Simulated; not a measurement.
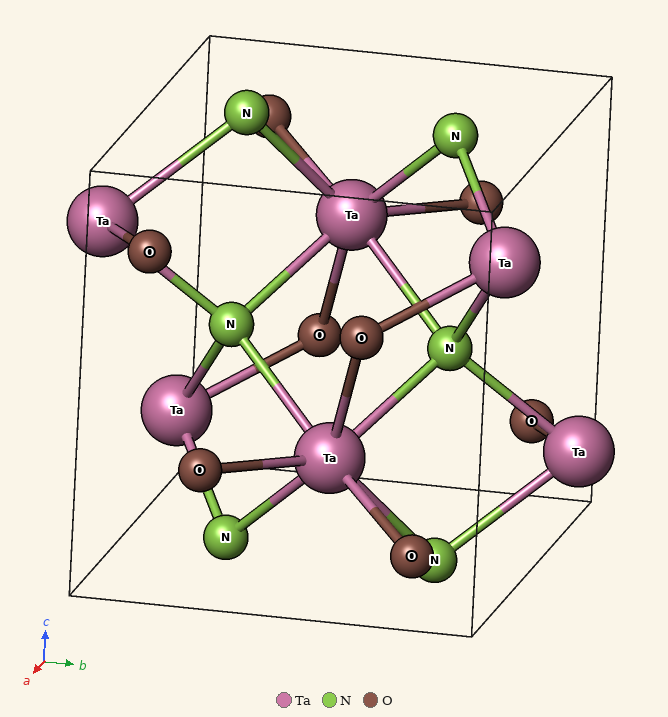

An orthographic ball-and-stick view of the structure, slightly off an axis. The wireframe shows the conventional unit cell.

The box has a = 4.97 Å, b = 5.03 Å, c = 5.19 Å, α = 90.00°, β = 99.64°, γ = 90.00°.

Contacts drawn as bonds: N–Ta up to 2.58 Å, O–Ta up to 2.53 Å (cut-off distances).

Question: What is the chemical formula?

Answer: TaNO. The cell holds 4 Ta, 4 N, 4 O, counting shared atoms by their share.

Question: What is Ta bonded to?

Answer: Four N and three O (about 2.0 to 2.2 Å to N, 2.0 to 2.2 Å to O). Some metal-metal contacts may not be counted.

Question: What is the coordination of N?

Answer: Four Ta at about 2.0 to 2.2 Å.

Question: What is the topology of the bonding, in broad terms?

Answer: The bonds build a three-dimensional framework.

The initial geometry was a structure as deposited in the Crystallography Open Database. Earlier steps of the study may have refined or changed the cell and positions. A calculation with the program used it as input.

The run behind this (12 atoms in its input) took 93 s of wall time on 4 threads of AMD EPYC 9R45 (Zen 5), with a peak memory of 4 GiB. The host was shared, so the time is rough. The program was a development build.
